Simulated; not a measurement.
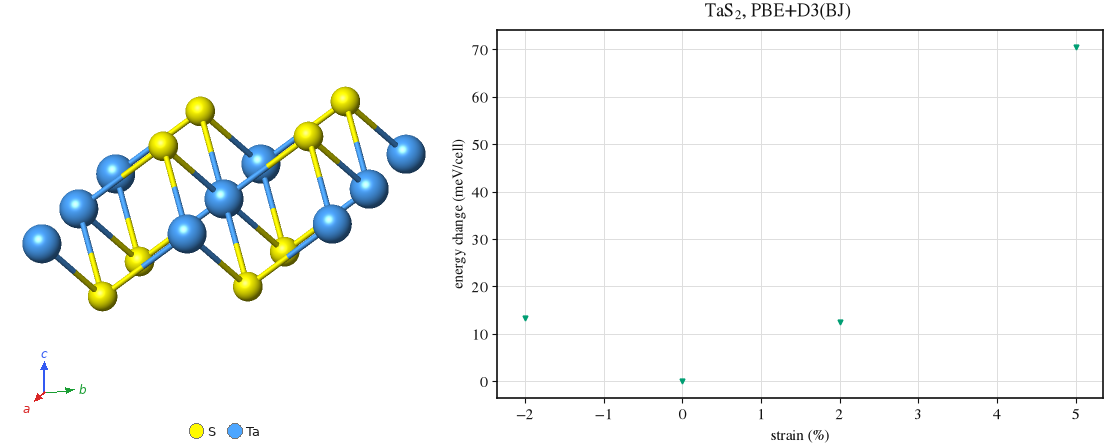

Plotted: energy change against strain for TaS₂ (a slab or sheet, periodic in two directions). The slab (repeated in the plane, vacuum cut away) is drawn beside the plot.

The given structure:
```yaml
crystal:
  lattice:
    - [3.34350, 0.00000, 0.00000]
    - [-1.67180, 2.89560, 0.00000]
    - [0.00000, 0.00000, 32.18030]
  atoms:
    - { symbol: S, position: [0.66667, 0.33333, 0.45207] }
    - { symbol: Ta, position: [0.00000, 0.00000, 0.50000] }
    - { symbol: S, position: [0.33333, 0.66667, 0.54793] }
```

How it was computed, with an electronic-structure code: a free-standing sheet under strain in its plane, atoms relaxed at each strain, energy counts from the given unstrained cell, the sheet is isolated along c, plane waves with PAW datasets, Γ-centred k mesh. Level: PBE with D3(BJ), no spin polarisation.

wave cutoff 420 eV; k mesh 15×15×1; occupations Gaussian; smearing width 0.1 eV; boundary isolated; strain kind along y.

Question: Does the undistorted structure sit at the bottom of the curve?

Answer: Yes: the energy rises on both sides of the starting structure, which is therefore a minimum along this path.

Keep in mind: no spin polarisation, a magnetic state may lie lower.

Wall time of the runs with 3 atoms in the input: PBE+D3(BJ) cell relaxation, 37 s; PBE+D3(BJ) relaxation (3 runs), 70 s to 1.7 min each. They ran on one thread (processor not recorded). Each time covers all that its run computed. The program was a development build.
